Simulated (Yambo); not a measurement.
System: diamond-type C, space group Fd-3m (No. 227), 2 atoms in the primitive cell, volume scaled by a factor 1.04; cubic a = 3.614 Å. Starting point: PBE, SG15 PBE 1.2, no spin polarisation, no spin-orbit coupling, 6×6×6 k mesh, 952 eV cutoff, fixed occupations (Yambo). Many-body step: G0W0 with frequency dependence of W plasmon pole, bands in the response 54, bands in the self-energy 54, cutoff of the response matrix 8 Ry and cutoff of exchange and Vxc 70 Ry.

In PBE the smallest gap over these k points is 4.10 eV, with direct gaps of 5.49 eV at Γ and 9.21 eV at (0.00, 0.33, 0.33).

**What does G0W0 give?**

Over the k points that were corrected, the smallest gap goes from 4.10 eV in PBE (Γ to (0.00, 0.33, 0.33)) to 5.27 eV in G0W0 (Γ to (0.00, 0.33, 0.33)), a change of +1.17 eV (+29 %). Counted from the valence top, the lowest empty level moves by +1.61 eV at Γ and +1.17 eV at (0.00, 0.33, 0.33): a spread of 0.44 eV on a mean of 1.39 eV, so one scissor shift describes this level only roughly. The top filled level also moves against the valence top, by −0.37 eV at (0.00, 0.33, 0.33). The quasiparticle weight (renormalisation factor) lies between 0.81 and 0.84 for the top filled and first empty levels.

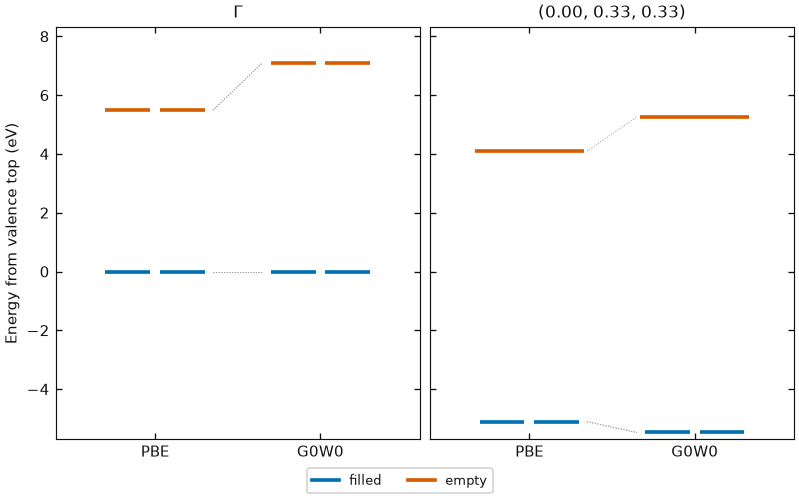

Levels at Γ and (0.00, 0.33, 0.33) in PBE and in G0W0, each set counted from its own valence top. Only the states that were corrected are drawn, so degenerate partners can be missing.

| k point | PBE direct gap (eV) | G0W0 direct gap (eV) |
| --- | --- | --- |
| Γ | 5.49 | 7.10 |
| (0.00, 0.33, 0.33) | 9.21 | 10.74 |

The k mesh is coarse (spacing up to 0.50 Å⁻¹), so the values aren't converged. The screening block or the number of bands is too small for a converged GW gap. Diamond is metastable; the stable form of carbon is graphite. Bands, cutoffs and mesh are finite, so these values aren't at the basis limit.

Time and hardware: the Yambo run behind this (2 atoms in its input) took 46 s of wall time on one thread of Arm Neoverse V2. The host was shared, so the time is rough. The ground-state run before it isn't counted.
